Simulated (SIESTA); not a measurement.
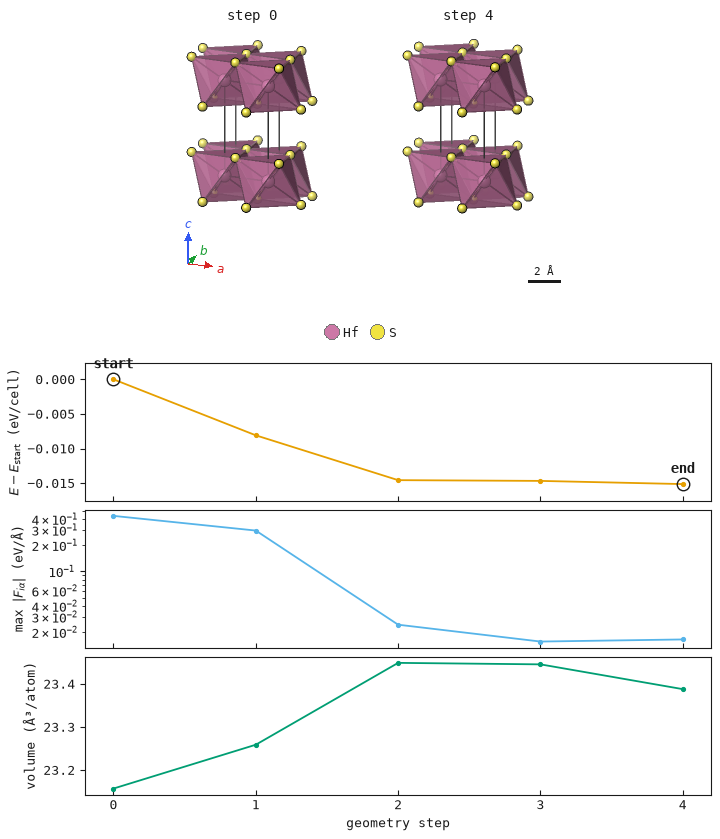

First and last geometry of a relaxation of crystalline HfS2 (set up in P-3m1), with the history of the run. A polyhedral model of the cell of the calculation, seen slightly off an axis.

The run lets cell and atoms move.

Level of theory: SIESTA, Kohn-Sham DFT of a periodic cell, PW91, PseudoDojo 0.4 standard NC, numerical atomic orbitals.

Input
```python
from ase import Atoms
from ase.calculators.siesta import Siesta
from ase.units import Ry, GPa
from ase.optimize import BFGS
from ase.filters import FrechetCellFilter

atoms = Atoms(
    ['Hf', 'S', 'S'],
    cell=[
        [3.63966418, 0.0, 0.0],
        [-1.81983209, 3.1520416411, 0.0],
        [0.0, 0.0, 6.05556247],
    ],
    scaled_positions=[
        [0.0, 0.0, 0.0],
        [0.3333333333, 0.6666666667, 0.23604795],
        [0.6666666667, 0.3333333333, 0.76395205],
    ],
    pbc=True,
)

fdf = {
    'SCFMustConverge': False,
    'OccupationFunction': 'FD',
    'ElectronicTemperature': '0.05 eV',
    'MaxSCFIterations': '120',
    'SCF.Mixer.Method': 'Pulay',
    'SCF.Mixer.Weight': '0.25',
    'SCF.Mixer.History': '8',
    'SCF.DM.Tolerance': '5.0e-05',
    'SCF.H.Tolerance': '1.0e-03 eV',
    'WriteForces': 'true',
    'Charge.Mulliken': 'end',
}
calc = Siesta(
    label="HfS2",
    command="siesta < PREFIX.fdf > PREFIX.out",
    pseudo_path="pseudos",
    pseudo_qualifier="",
    xc=('GGA', 'PW91'),
    basis_set="DZP",
    mesh_cutoff=800 * Ry,
    energy_shift=0.002 * Ry,
    kpts=[8, 8, 5],
    spin="non-polarized",
    fdf_arguments=fdf,
)
atoms.calc = calc

opt = BFGS(FrechetCellFilter(atoms), trajectory="relax.traj")
converged = opt.run(fmax=0.04, steps=40)
print("converged:", converged)
print("cell (A):", atoms.cell.cellpar().round(5))
print("scaled positions:")
print(atoms.get_scaled_positions().round(6))
print(f"energy = {atoms.get_potential_energy():.6f} eV")
free = atoms.get_potential_energy(force_consistent=True)
print(f"free energy = {free:.6f} eV")
print("forces (eV/A):")
print(atoms.get_forces(apply_constraint=False).round(6))
print("stress (GPa, Voigt order, tension positive):", (atoms.get_stress() / GPa).round(4))
```

Run as
```bash
python run.py
```

Question: What do the curves and the structures tell?

Answer: It converged. The largest moves relative to the cell, 0.023 Å, are those of S atoms. Hf stays in place. Cell: a = b 3.640 → 3.644 Å (+0.1 %), c 6.056 → 6.102 Å (+0.8 %). Volume +1.0 %. Among the contacts that change: Hf–S 2.541 → 2.563 Å. The space group stays P-3m1 (No. 164). Over 4 geometry steps the energy falls by 15.1 meV per cell of the calculation. Largest force component: 0.44 eV/Å at the start, 0.016 eV/Å at the end. Pressure: 2.12 GPa at the start and −0.14 GPa at the end.

The PW91 cell relaxation behind this (3 atoms in its input) took 3.7 min (wall time) on one thread of Arm Neoverse V1. The host was shared with other jobs.
